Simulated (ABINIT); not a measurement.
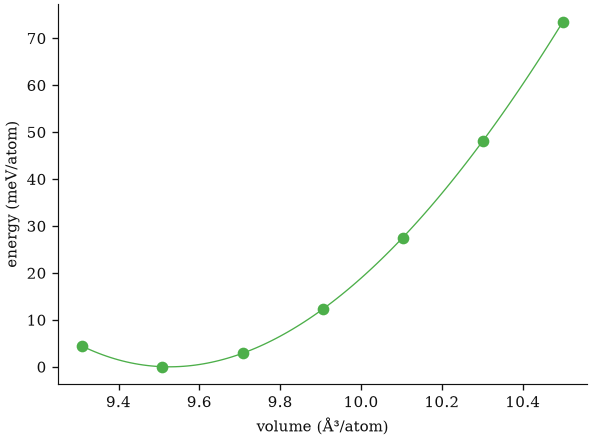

The picture above shows the energy against volume.

Calculation (ABINIT 10.8.3): plane-wave DFT, no spin polarisation; energies at scaled volumes of the given cell, shape and fractions fixed, counted from the fit's minimum, third-order Birch-Murnaghan fit. Level: LDA.

For which of these solids was it computed?
A. HfB₂, P6/mmm (No. 191)
B. ZrS₂, P-3m1 (No. 164)
C. BN, F-43m (No. 216)

A, HfB₂: energy from 0.02 meV/atom to 73.55 meV/atom, V0 9.526 Å³/atom, B0 278 GPa. The others give: BN, energy from 0.08 meV/atom to 63.08 meV/atom, V0 5.739 Å³/atom, B0 403 GPa; ZrS₂, energy from 0.67 meV/atom to 77.09 meV/atom, V0 22.59 Å³/atom, B0 99.8 GPa.

For BN, limits of the calculation: pressures at fixed basis lie under the slope of the energies.

For HfB₂, limits of the calculation: pressures at fixed basis lie under the slope of the energies; the atomic fractions, and in a volume scan the shape, are frozen while scaling, which makes layered, chain and framework solids too stiff.

For ZrS₂, limits of the calculation: cutoff too low for stress; pressures at fixed basis lie under the slope of the energies; the cutoff is too low for a sound stress, which is left out; the atomic fractions, and in a volume scan the shape, are frozen while scaling, which makes layered, chain and framework solids too stiff.

Time and hardware: 3 timed runs behind this (LDA equation of state; inputs of 2 to 3 atoms) needed 69 s to 2.2 min of wall time each, on one thread of Arm Neoverse V1 or Intel Xeon Platinum 8488C (Sapphire Rapids). Launch command: `abinit run.abi > log 2>&1`. The hosts were shared with other jobs, which can slow a run.
